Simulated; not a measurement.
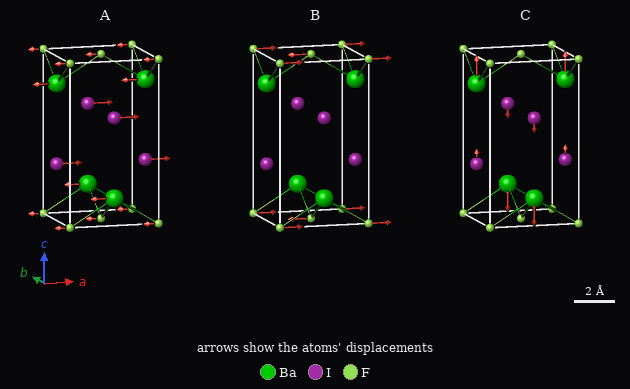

Modes of solid BaIF, space group P4/nmm (No. 129), at the zone centre (one member of each degenerate set). The red arrows are the displacements of the atoms (eigenvector over the root of the mass), of arbitrary overall length and sign. A ball-and-stick model of the cell of the calculation, seen slightly off an axis. Only the shorter bonds are drawn.

All numbers below come from an electronic-structure code, DFT PBE, scalar-relativistic, plane waves, PAW.

Frequencies are those without the non-analytic (LO–TO) term.

Give the symmetry species and the selection rules of each.

A is E_u, infrared-active by symmetry (74 cm⁻¹). B is E_g, Raman-active by symmetry (205 cm⁻¹). C is A₁g, Raman-active by symmetry (109 cm⁻¹). The crystal has a centre of inversion, so no mode is both.

Timing: the PBE phonon run behind this took 96 s of wall time on 2 threads of Arm Neoverse V1, with a peak memory of 0.74 GiB. The host was shared with other jobs. The program was a development build.
